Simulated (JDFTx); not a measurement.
# A series of single points on Mg₂Ge

System: Mg₂Ge (3 atoms in the cell).
Method: Kohn-Sham DFT of a periodic cell, PBEsol, PseudoDojo-SR-PBEsol-0.4.1-standard, no spin polarisation (JDFTx 1.7.0 (patched build)).

The 7 runs differ only in the geometry, by an even scaling of the cell at fixed fractional positions. The structure derives from an entry of the Crystallography Open Database.

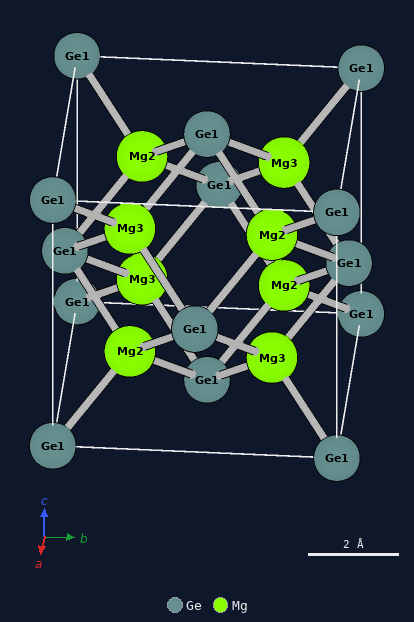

Figure 1. The structure of run 4 (ball-and-stick view of the cell 4 times as large as that of the calculation, set on its symmetry axes, seen at an oblique angle; atoms are numbered from 1 in the order of the input). An atom can appear more than once, as a periodic image.

### Input of run 4
```
lattice \
    0.0000000000     6.0263366114     6.0263366114 \
    6.0263366114     0.0000000000     6.0263366114 \
    6.0263366114     6.0263366114     0.0000000000
coords-type Lattice
ion Ge     0.0000000000     0.0000000000     0.0000000000 1
ion Mg     0.7500000000     0.7500000000     0.7500000000 1
ion Mg     0.2500000000     0.2500000000     0.2500000000 1

ion-species pseudo/Ge.upf
ion-species pseudo/Mg.upf
elec-cutoff 42 336
elec-ex-corr gga-PBEsol
kpoint-folding 7 7 7
elec-smearing Fermi 0.0018374661
elec-n-bands 24
electronic-SCF nIterations 100 energyDiffThreshold 1e-09
electronic-minimize nIterations 30 energyDiffThreshold 1e-7
forces-output-coords Cartesian

dump-name run.$VAR
dump End Ecomponents EigStats BandEigs Kpoints Forces Stress
```

Command:
```bash
jdftx -c 1 -i Mg2Ge.in -o Mg2Ge.out
```

Run 3 differs from it as follows:
```diff
-    0.0000000000     6.0263366114     6.0263366114 \
-    6.0263366114     0.0000000000     6.0263366114 \
-    6.0263366114     6.0263366114     0.0000000000
+    0.0000000000     5.9858901805     5.9858901805 \
+    5.9858901805     0.0000000000     5.9858901805 \
+    5.9858901805     5.9858901805     0.0000000000
```

### Results, with one run withheld

| run | volume per atom (Å³) | free energy per atom, from the lowest run given (meV) | pressure (GPa) | gap on the mesh (eV) |
| --- | --- | --- | --- | --- |
| 1 | 20.324 | 11.38 | 3.28 | 0.17 |
| 2 | 20.756 | 4.28 | 1.95 | 0.18 |
| 3 | 21.188 | ? | ? | ? |
| 4 | 21.621 | 0.00 | −0.33 | 0.22 |
| 5 | 22.053 | 2.17 | −1.31 | 0.23 |
| 6 | 22.486 | 6.85 | −2.19 | 0.25 |
| 7 | 22.918 | 13.80 | −2.98 | 0.26 |

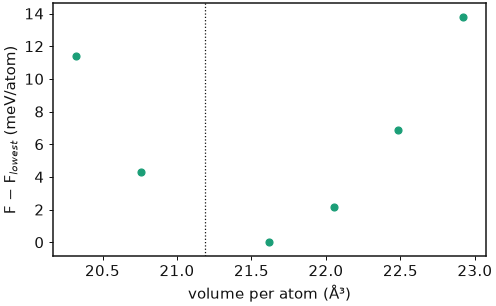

Figure 2. Free energy per atom of the runs given; the dotted line marks run 3.

What should run 3 give?

A cubic polynomial in V^(−2/3) (the Birch–Murnaghan form), fitted to the 6 runs given, misses them by at most 0.01 meV per atom. With x = V^(−2/3) − 0.12869 Å⁻², it reads F = 0.085029 − 637.02 x + 4.7493e+05 x² + 2.2065e+05 x³ (meV per atom). At run 3 it gives 0.60 meV per atom, and the run itself gives 0.60. The slope of the fit gives a pressure −dF/dV of 0.78 GPa there, and the run prints 0.75 GPa. The fit has its minimum at 21.493 Å³ per atom, where V d²F/dV² gives 52.7 GPa: the bulk modulus at this level, since symmetry fixes the shape and the positions. The gap on the mesh goes, without turning, from 0.17 eV in run 1 to 0.26 eV in run 7; run 3 has 0.20 eV. These are gaps of this functional on this mesh, which can miss the band edges; they aren't the measured gap.

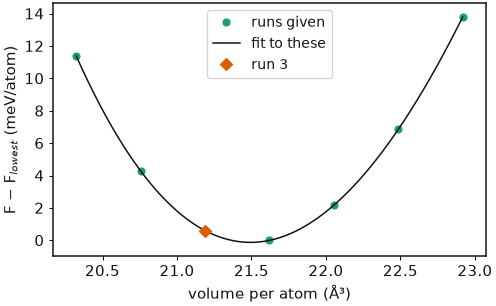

Figure 3. The fit and the withheld run.

### Some lines of the output (run 3)
```
[...]
unit cell volume = 428.959
     Etot =     -198.5885935029673988
        F =     -198.5886366184485894
	HOMO-LUMO gap: +0.007413
	Optical gap  : +0.040205 at state 0 ( [ +0.000000 +0.000000 +0.000000 ] spin 0 )
```

Time and hardware: 7 timed runs behind this (PBEsol equation of state; inputs of 3 atoms) took 2.4 to 3.3 min of wall time each (median 2.5 min), on one thread of Arm Neoverse V1. The hosts were shared, so the times are rough.
